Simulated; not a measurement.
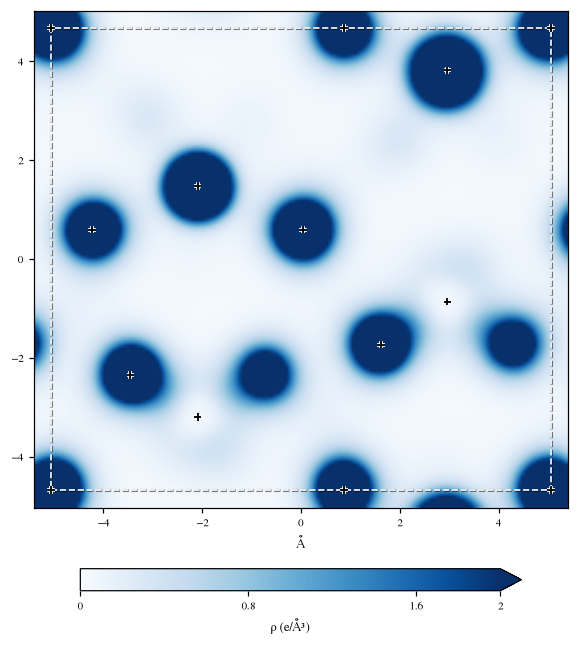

The valence charge density (pseudo) on a plane through atoms (crosses mark nuclei in the plane).

All numbers below come from an electronic-structure code, DFT PBEsol, scalar-relativistic, plane waves, PAW.

Candidates:
A. TiO2, a = 7.64 Å, b = 7.64 Å, c = 7.64 Å, α = 102.54°, β = 113.04°, γ = 113.04°. Space group I4₁/amd; a structure from a database of computed crystals, not necessarily the ambient phase; computed without spin polarisation.
B. Zr5ScSi6O24 (cell with a defect), a = 6.62 Å, b = 6.62 Å, c = 10.11 Å, α = 109.09°, β = 109.09°, γ = 90.00°. Spin-polarised.
C. Ga17N18 (cell charge −1, with a compensating background) (cell with a defect), a = 7.57 Å, b = 7.57 Å, c = 7.57 Å, α = 78.22°, β = 78.22°, γ = 78.22°. Spin-polarised.

Q: Which system is this?

A: Candidate B: Zr5ScSi6O24 on the (110) plane of the calculation cell, which holds Sc, Zr, Si and O. Si–O (1.63 Å): the density is about 1.2 e/Å³ at the midpoint. Zr–O (2.26 Å): ρ is about 0.46 e/Å³ halfway.

Wall time of the runs: PBEsol single point (30 atoms), 2.9 s; PBEsol relaxation (2 runs, 35 to 36 atoms), 35 to 95 s each. They ran on 8 threads of Arm Neoverse V1 or Arm Neoverse V2. The times give a sense of scale, and aren't a controlled comparison. The hosts were shared with other jobs. The program was a development build.
